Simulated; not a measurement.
**Ir: geometry relaxation (part 3 of 3)**

Continued. System: Ir (16 atoms in the cell). Method: DFT PBE, scalar-relativistic, plane waves, PAW, no spin polarisation; cutoff 420 eV, 1×1×14 k-mesh, Gaussian smearing of 0.05 eV. The structure derives from an entry of the Crystallography Open Database. It belongs to a series of runs on one base structure; here: wire along [0 0 1], 16 atoms a period.

Geometry of the input (Å; fractional positions):
```
14.8000  0.0000  0.0000
0.0000  15.1000  0.0000
0.0000  0.0000  3.8707
Ir 0.3039  0.3077  0.0000
Ir 0.3039  0.5641  0.0000
Ir 0.5654  0.3077  0.0000
Ir 0.5654  0.5641  0.0000
Ir 0.3039  0.4359  0.5000
Ir 0.3039  0.6923  0.5000
Ir 0.5654  0.4359  0.5000
Ir 0.5654  0.6923  0.5000
Ir 0.4346  0.3077  0.5000
Ir 0.4346  0.5641  0.5000
Ir 0.6961  0.3077  0.5000
Ir 0.6961  0.5641  0.5000
Ir 0.4346  0.4359  0.0000
Ir 0.4346  0.6923  0.0000
Ir 0.6961  0.4359  0.0000
Ir 0.6961  0.6923  0.0000
```

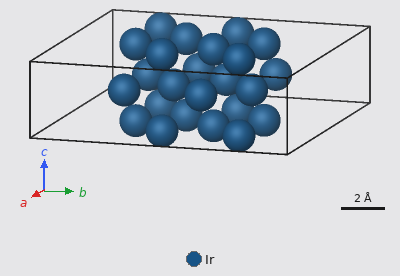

The geometry at step 5 of the log (spheres-only view of the cell of the calculation, with the vacuum cut short, seen slightly off an axis).

**Output, continued**
```
  k-point 2: bands = ["-89.6498", "-89.6200", "-89.6200", "-89.6054", "-88.8248", "-88.8202", "-88.8202", "-88.8126", "-88.7996", "-88.7915", "-88.7915", "-88.7864", "-88.1504", "-88.1504", "-88.1504", "-88.1503", "-46.7966", "-46.7341", "-46.6730", "-46.6462", "-46.6462", "-46.5452", "-46.5246", "-46.5246", "-46.4337", "-46.4337", "-46.3823", "-46.3661", "-45.9569", "-45.8923", "-45.8922", "-45.8661", "-45.8626", "-45.8626", "-45.8516", "-45.7916", "-45.7314", "-45.6854", "-45.6574", "-45.6574",
      "-45.6542", "-45.6542", "-45.6451", "-45.6184", "-45.6002", "-45.5797", "-45.5797", "-45.5772", "-45.4755", "-45.4690", "-45.4690", "-45.4495", "-45.1557", "-45.1533", "-45.1519", "-45.1519", "-45.0494", "-45.0490", "-45.0490", "-45.0484", "-44.8753", "-44.8748", "-44.8748", "-44.8740", "-6.1756", "-4.4933", "-4.4933", "-3.5566", "-3.4963", "-3.4962", "-3.4520", "-3.2695", "-3.2238", "-3.0125", "-2.9610", "-2.9293", "-2.7083", "-2.7082", "-2.3136", "-2.3136",
      "-2.1404", "-2.0086", "-1.9733", "-1.9733", "-1.8030", "-1.6282", "-1.6282", "-1.1762", "-0.9431", "-0.8174", "-0.8174", "-0.5762", "-0.4604", "-0.4134", "-0.3232", "-0.3231", "0.1158", "0.1584", "0.1584", "0.1828", "0.3333", "0.6029", "0.6049", "0.6049", "0.6073", "0.9618", "1.2565", "1.2566", "1.3098", "1.4474", "1.4769", "1.7040", "1.7041", "1.9074", "1.9075", "1.9663", "2.1616", "2.1620", "2.1818", "2.2053",
      "2.3212", "2.4828", "2.5086", "2.5969", "2.7037", "2.7223", "2.7224", "2.7252", "2.7650", "2.7650", "3.0968", "3.0969", "3.1053", "3.4430", "3.4433", "3.5030", "3.6212", "3.6519", "3.7082", "3.7441", "3.8633", "3.8634", "3.9888", "3.9890", "4.1717", "4.1982", "4.2917", "4.2927", "4.4132", "4.8141", "4.8146", "4.9178", "5.3964", "5.3999", "6.1950", "6.6285", "6.6769", "7.0869", "7.3657", "7.4995",
      "8.3047", "8.3334", "8.6098", "8.6480"]
  k-point 7: bands = ["-89.6269", "-89.6269", "-89.6193", "-89.6193", "-88.8120", "-88.8120", "-88.8119", "-88.8119", "-88.7994", "-88.7994", "-88.7993", "-88.7993", "-88.1510", "-88.1510", "-88.1510", "-88.1510", "-46.7979", "-46.7979", "-46.7372", "-46.7372", "-46.5491", "-46.5491", "-46.5406", "-46.5406", "-46.4527", "-46.4527", "-46.3711", "-46.3711", "-45.9605", "-45.9605", "-45.9116", "-45.9116", "-45.8663", "-45.8663", "-45.8193", "-45.8193", "-45.6924", "-45.6924", "-45.6862", "-45.6862",
      "-45.6086", "-45.6086", "-45.6071", "-45.6071", "-45.5732", "-45.5732", "-45.5663", "-45.5663", "-45.4804", "-45.4804", "-45.4719", "-45.4719", "-45.1486", "-45.1486", "-45.1460", "-45.1460", "-45.0394", "-45.0394", "-45.0389", "-45.0389", "-44.8691", "-44.8691", "-44.8690", "-44.8690", "-4.1515", "-4.1515", "-3.9491", "-3.9491", "-3.3226", "-3.3226", "-2.8155", "-2.8155", "-2.4768", "-2.4768", "-2.3549", "-2.3549", "-2.2294", "-2.2294", "-2.0299", "-2.0299",
      "-1.1566", "-1.1566", "-1.0644", "-1.0644", "-0.9145", "-0.9145", "-0.6752", "-0.6752", "-0.5098", "-0.5098", "-0.2881", "-0.2881", "-0.1763", "-0.1763", "-0.0147", "-0.0147", "-0.0053", "-0.0053", "0.1051", "0.1051", "0.2343", "0.2343", "0.4581", "0.4581", "0.6150", "0.6150", "0.7528", "0.7528", "1.1768", "1.1768", "1.2053", "1.2053", "1.2317", "1.2317", "1.3999", "1.3999", "1.6583", "1.6583", "1.7085", "1.7085",
      "1.7859", "1.7859", "2.2543", "2.2543", "2.5150", "2.5150", "2.7361", "2.7361", "2.8628", "2.8628", "3.0221", "3.0221", "3.0862", "3.0862", "3.3173", "3.3173", "3.3803", "3.3803", "3.7286", "3.7286", "3.7977", "3.7977", "3.8051", "3.8051", "4.0813", "4.0813", "4.5629", "4.5629", "4.6410", "4.6410", "4.8418", "4.8418", "5.6753", "5.6753", "6.1735", "6.1735", "6.6378", "6.6378", "6.9596", "6.9596",
      "7.0905", "7.0905", "8.6575", "8.6575"]
--- Relaxed structure (6 steps of the walk, 6 accepted, 1 SCFs on fresh bases) ---
  F+E_penalty+E_count = -190943.65146161 eV   max|allowed force component| = 2.147e-3 eV/Å   (the final SCF, on the basis selected at the relaxed cell)
  cell:  # Å, volume = 821.8393 Å³
    - [14.8, 1.7771397549227162e-127, 9.656939630510434e-112]
    - [1.8131628580630412e-127, 15.1, -9.483328517139185e-127]
    - [2.525590499121144e-112, -2.430910571209178e-127, 3.6774625691153338]
  atoms:
    - { symbol: Ir, position: [0.30840994704065794, 0.3122152400291916, 1.3719302633977144e-33] }
    - { symbol: Ir, position: [0.3065153224164724, 0.5636610648893216, 2.232724352072565e-33] }
    - { symbol: Ir, position: [0.5649511488075477, 0.31036137655691676, -1.77513971732487e-33] }
    - { symbol: Ir, position: [0.5666062021133871, 0.5652827027284933, -1.7880047797782022e-33] }
    - { symbol: Ir, position: [0.3065153224164724, 0.4363389351106784, 0.5000000000000001] }
    - { symbol: Ir, position: [0.30840994704065794, 0.6877847599708086, 0.5000000000000001] }
    - { symbol: Ir, position: [0.5666062021133871, 0.43471729727150665, 0.5000000000000001] }
    - { symbol: Ir, position: [0.5649511488075477, 0.6896386234430832, 0.5000000000000001] }
    - { symbol: Ir, position: [0.43504885119245246, 0.31036137655691676, 0.5000000000000001] }
    - { symbol: Ir, position: [0.43339379788661303, 0.5652827027284933, 0.5000000000000001] }
    - { symbol: Ir, position: [0.6915900529593423, 0.3122152400291916, 0.5000000000000001] }
    - { symbol: Ir, position: [0.6934846775835277, 0.5636610648893216, 0.5000000000000001] }
    - { symbol: Ir, position: [0.43339379788661303, 0.43471729727150665, -1.601416059431729e-33] }
    - { symbol: Ir, position: [0.43504885119245246, 0.6896386234430832, -1.52635422108726e-33] }
    - { symbol: Ir, position: [0.6934846775835277, 0.4363389351106784, 1.962170381642835e-33] }
    - { symbol: Ir, position: [0.6915900529593423, 0.6877847599708086, 8.619208349485608e-34] }
--- Löwdin populations: 16 sites ---
  site symbol       q [e]
     0     Ir     17.0160
     1     Ir     16.8140
     2     Ir     16.8141
     3     Ir     16.7055
     4     Ir     16.8140
     5     Ir     17.0160
     6     Ir     16.7055
     7     Ir     16.8141
     8     Ir     16.8141
     9     Ir     16.7055
    10     Ir     17.0160
    11     Ir     16.8140
    12     Ir     16.7055
    13     Ir     16.8141
    14     Ir     16.8140
    15     Ir     17.0160
  spilling = 0.009567 (of n_electrons = 272.000000)
```

**File populations.tsv**
```
# site	symbol	l	j	q
# orbitals = lowdin
# n_electrons = 272.000000
# spilling = 0.009567
0	Ir	0_5S	-	1.994851
0	Ir	0_6S	-	1.061573
0	Ir	1_5P	-	5.991537
0	Ir	2_5D	-	7.967997
1	Ir	0_5S	-	1.991484
1	Ir	0_6S	-	0.990632
1	Ir	1_5P	-	5.995596
1	Ir	2_5D	-	7.836267
2	Ir	0_5S	-	1.991484
2	Ir	0_6S	-	0.990693
2	Ir	1_5P	-	5.995596
2	Ir	2_5D	-	7.836307
3	Ir	0_5S	-	1.987504
3	Ir	0_6S	-	0.946346
3	Ir	1_5P	-	5.997100
3	Ir	2_5D	-	7.774509
4	Ir	0_5S	-	1.991484
4	Ir	0_6S	-	0.990632
4	Ir	1_5P	-	5.995596
4	Ir	2_5D	-	7.836267
5	Ir	0_5S	-	1.994851
5	Ir	0_6S	-	1.061573
5	Ir	1_5P	-	5.991537
5	Ir	2_5D	-	7.967997
6	Ir	0_5S	-	1.987504
6	Ir	0_6S	-	0.946346
6	Ir	1_5P	-	5.997100
6	Ir	2_5D	-	7.774509
7	Ir	0_5S	-	1.991484
7	Ir	0_6S	-	0.990693
7	Ir	1_5P	-	5.995596
7	Ir	2_5D	-	7.836307
8	Ir	0_5S	-	1.991484
8	Ir	0_6S	-	0.990693
8	Ir	1_5P	-	5.995596
8	Ir	2_5D	-	7.836307
9	Ir	0_5S	-	1.987504
9	Ir	0_6S	-	0.946346
9	Ir	1_5P	-	5.997100
9	Ir	2_5D	-	7.774509
10	Ir	0_5S	-	1.994851
10	Ir	0_6S	-	1.061573
10	Ir	1_5P	-	5.991537
10	Ir	2_5D	-	7.967997
11	Ir	0_5S	-	1.991484
11	Ir	0_6S	-	0.990632
11	Ir	1_5P	-	5.995596
11	Ir	2_5D	-	7.836267
12	Ir	0_5S	-	1.987504
12	Ir	0_6S	-	0.946346
12	Ir	1_5P	-	5.997100
12	Ir	2_5D	-	7.774509
13	Ir	0_5S	-	1.991484
13	Ir	0_6S	-	0.990693
13	Ir	1_5P	-	5.995596
13	Ir	2_5D	-	7.836307
14	Ir	0_5S	-	1.991484
14	Ir	0_6S	-	0.990632
14	Ir	1_5P	-	5.995596
14	Ir	2_5D	-	7.836267
15	Ir	0_5S	-	1.994851
15	Ir	0_6S	-	1.061573
15	Ir	1_5P	-	5.991537
15	Ir	2_5D	-	7.967997
```

**Trajectory as extended XYZ (Å, eV, eV/Å), 6 of the 7 frames kept, from step=1 to step=7**
```
16
Lattice="14.8000 0.0000 0.0000 0.0000 15.1000 0.0000 0.0000 0.0000 3.8707" Properties=species:S:1:pos:R:3:forces:R:3 step=1 energy=-190941.86813 pressure_GPa=-5.87
Ir    4.4970    4.6470    0.0000    1.2967   1.2968   0.0000
Ir    4.4970    8.5177    0.0000    1.2533   0.2508   0.0000
Ir    8.3677    4.6470    0.0000    0.2506   1.2537   0.0000
Ir    8.3677    8.5177    0.0000    0.5788   0.5792   0.0000
Ir    4.4970    6.5823    1.9353    1.2533  -0.2508   0.0000
Ir    4.4970   10.4530    1.9353    1.2967  -1.2968   0.0000
Ir    8.3677    6.5823    1.9353    0.5788  -0.5792   0.0000
Ir    8.3677   10.4530    1.9353    0.2506  -1.2537   0.0000
Ir    6.4323    4.6470    1.9353   -0.2506   1.2537   0.0000
Ir    6.4323    8.5177    1.9353   -0.5788   0.5792   0.0000
Ir   10.3030    4.6470    1.9353   -1.2967   1.2968   0.0000
Ir   10.3030    8.5177    1.9353   -1.2533   0.2508   0.0000
Ir    6.4323    6.5823    0.0000   -0.5788  -0.5792   0.0000
Ir    6.4323   10.4530    0.0000   -0.2506  -1.2537   0.0000
Ir   10.3030    6.5823    0.0000   -1.2533  -0.2508   0.0000
Ir   10.3030   10.4530    0.0000   -1.2967  -1.2968   0.0000
16
Lattice="14.8000 0.0000 0.0000 0.0000 15.1000 0.0000 0.0000 0.0000 3.6820" Properties=species:S:1:pos:R:3:forces:R:3 step=2 energy=-190943.20524 pressure_GPa=3.48
Ir    4.6216    4.7716    0.0000   -0.8973  -0.8974   0.0000
Ir    4.6054    8.5107    0.0000   -1.0811  -0.3830   0.0000
Ir    8.3607    4.7554    0.0000   -0.3827  -1.0815   0.0000
Ir    8.3746    8.5246    0.0000   -0.3592  -0.3599   0.0000
Ir    4.6054    6.5893    1.8410   -1.0811   0.3830   0.0000
Ir    4.6216   10.3284    1.8410   -0.8973   0.8974   0.0000
Ir    8.3746    6.5754    1.8410   -0.3592   0.3599   0.0000
Ir    8.3607   10.3446    1.8410   -0.3827   1.0815   0.0000
Ir    6.4393    4.7554    1.8410    0.3827  -1.0815   0.0000
Ir    6.4254    8.5246    1.8410    0.3592  -0.3599   0.0000
Ir   10.1784    4.7716    1.8410    0.8973  -0.8974   0.0000
Ir   10.1946    8.5107    1.8410    1.0811  -0.3830   0.0000
Ir    6.4254    6.5754    0.0000    0.3592   0.3599   0.0000
Ir    6.4393   10.3446    0.0000    0.3827   1.0815   0.0000
Ir   10.1946    6.5893    0.0000    1.0811   0.3830   0.0000
Ir   10.1784   10.3284    0.0000    0.8973   0.8974   0.0000
16
Lattice="14.8000 0.0000 0.0000 0.0000 15.1000 0.0000 0.0000 0.0000 3.6905" Properties=species:S:1:pos:R:3:forces:R:3 step=3 energy=-190943.63489 pressure_GPa=-0.73
Ir    4.5494    4.6994    0.0000    0.2457   0.2456   0.0000
Ir    4.5346    8.5177    0.0000    0.0863   0.0031   0.0000
Ir    8.3677    4.6846    0.0000    0.0031   0.0864   0.0000
Ir    8.3833    8.5333    0.0000    0.1002   0.1002   0.0000
Ir    4.5346    6.5823    1.8452    0.0863  -0.0031   0.0000
Ir    4.5494   10.4006    1.8452    0.2457  -0.2456   0.0000
Ir    8.3833    6.5667    1.8452    0.1002  -0.1002   0.0000
Ir    8.3677   10.4154    1.8452    0.0031  -0.0864   0.0000
Ir    6.4323    4.6846    1.8452   -0.0031   0.0864   0.0000
Ir    6.4167    8.5333    1.8452   -0.1002   0.1002   0.0000
Ir   10.2506    4.6994    1.8452   -0.2457   0.2456   0.0000
Ir   10.2654    8.5177    1.8452   -0.0863   0.0031   0.0000
Ir    6.4167    6.5667    0.0000   -0.1002  -0.1002   0.0000
Ir    6.4323   10.4154    0.0000   -0.0031  -0.0864   0.0000
Ir   10.2654    6.5823    0.0000   -0.0863  -0.0031   0.0000
Ir   10.2506   10.4006    0.0000   -0.2457  -0.2456   0.0000
16
Lattice="14.8000 0.0000 0.0000 0.0000 15.1000 0.0000 0.0000 0.0000 3.6758" Properties=species:S:1:pos:R:3:forces:R:3 step=5 energy=-190943.65953 pressure_GPa=-0.01
Ir    4.5631    4.7131    0.0000    0.0087   0.0087   0.0000
Ir    4.5359    8.5116    0.0000   -0.0073   0.0014   0.0000
Ir    8.3616    4.6859    0.0000    0.0014  -0.0073   0.0000
Ir    8.3871    8.5371    0.0000   -0.0239  -0.0239   0.0000
Ir    4.5359    6.5884    1.8379   -0.0073  -0.0014   0.0000
Ir    4.5631   10.3869    1.8379    0.0087  -0.0087   0.0000
Ir    8.3871    6.5629    1.8379   -0.0239   0.0239   0.0000
Ir    8.3616   10.4141    1.8379    0.0014   0.0073   0.0000
Ir    6.4384    4.6859    1.8379   -0.0014  -0.0073   0.0000
Ir    6.4129    8.5371    1.8379    0.0239  -0.0239   0.0000
Ir   10.2369    4.7131    1.8379   -0.0087   0.0087   0.0000
Ir   10.2641    8.5116    1.8379    0.0073   0.0014   0.0000
Ir    6.4129    6.5629    0.0000    0.0239   0.0239   0.0000
Ir    6.4384   10.4141    0.0000   -0.0014   0.0073   0.0000
Ir   10.2641    6.5884    0.0000    0.0073  -0.0014   0.0000
Ir   10.2369   10.3869    0.0000   -0.0087  -0.0087   0.0000
16
Lattice="14.8000 0.0000 0.0000 0.0000 15.1000 0.0000 0.0000 0.0000 3.6775" Properties=species:S:1:pos:R:3:forces:R:3 step=6 energy=-190943.65967 pressure_GPa=-0.00
Ir    4.5645    4.7145    0.0000    0.0000   0.0000   0.0000
Ir    4.5364    8.5113    0.0000   -0.0010   0.0020   0.0000
Ir    8.3613    4.6865    0.0000    0.0020  -0.0010   0.0000
Ir    8.3858    8.5358    0.0000   -0.0017  -0.0017   0.0000
Ir    4.5364    6.5887    1.8387   -0.0010  -0.0020   0.0000
Ir    4.5645   10.3856    1.8387    0.0000   0.0000   0.0000
Ir    8.3858    6.5642    1.8387   -0.0017   0.0017   0.0000
Ir    8.3613   10.4135    1.8387    0.0020   0.0010   0.0000
Ir    6.4387    4.6865    1.8387   -0.0020  -0.0010   0.0000
Ir    6.4142    8.5358    1.8387    0.0017  -0.0017   0.0000
Ir   10.2355    4.7145    1.8387    0.0000   0.0000   0.0000
Ir   10.2636    8.5113    1.8387    0.0010   0.0020   0.0000
Ir    6.4142    6.5642    0.0000    0.0017   0.0017   0.0000
Ir    6.4387   10.4135    0.0000   -0.0020   0.0010   0.0000
Ir   10.2636    6.5887    0.0000    0.0010  -0.0020   0.0000
Ir   10.2355   10.3856    0.0000    0.0000   0.0000   0.0000
16
Lattice="14.8000 0.0000 0.0000 0.0000 15.1000 0.0000 0.0000 0.0000 3.6775" Properties=species:S:1:pos:R:3:forces:R:3 step=7 energy=-190943.65146 pressure_GPa=0.01
Ir    4.5645    4.7145    0.0000   -0.0006  -0.0007   0.0000
Ir    4.5364    8.5113    0.0000   -0.0015   0.0021   0.0000
Ir    8.3613    4.6865    0.0000    0.0021  -0.0015   0.0000
Ir    8.3858    8.5358    0.0000   -0.0017  -0.0017   0.0000
Ir    4.5364    6.5887    1.8387   -0.0015  -0.0021   0.0000
Ir    4.5645   10.3856    1.8387   -0.0006   0.0007   0.0000
Ir    8.3858    6.5642    1.8387   -0.0017   0.0017   0.0000
Ir    8.3613   10.4135    1.8387    0.0021   0.0015   0.0000
Ir    6.4387    4.6865    1.8387   -0.0021  -0.0015   0.0000
Ir    6.4142    8.5358    1.8387    0.0017  -0.0017   0.0000
Ir   10.2355    4.7145    1.8387    0.0006  -0.0007   0.0000
Ir   10.2636    8.5113    1.8387    0.0015   0.0021   0.0000
Ir    6.4142    6.5642    0.0000    0.0017   0.0017   0.0000
Ir    6.4387   10.4135    0.0000   -0.0021   0.0015   0.0000
Ir   10.2636    6.5887    0.0000    0.0015  -0.0021   0.0000
Ir   10.2355   10.3856    0.0000    0.0006   0.0007   0.0000
```

**Summary**

| quantity | value |
| --- | --- |
| outcome | converged |
| electrons treated | 272 |
| free energy | −190943.6515 eV |
| Fermi energy | 3.435 eV |
| gap on the k-point mesh | none (metallic) |
| final volume | 821.84 Å³ |
| largest force (length of the vector) at the end | 0.003 eV/Å |
| hardware | 4 threads of Arm Neoverse V2, 24 GiB of memory available, shared host |
| wall time | 4.9 min (CPU time 19 min) |
| peak memory | 2.9 GiB |

**Remarks**

Warnings of the run: the exchange-correlation potential is rough where the density is thin. Spin–orbit coupling is left out, which matters for Ir.
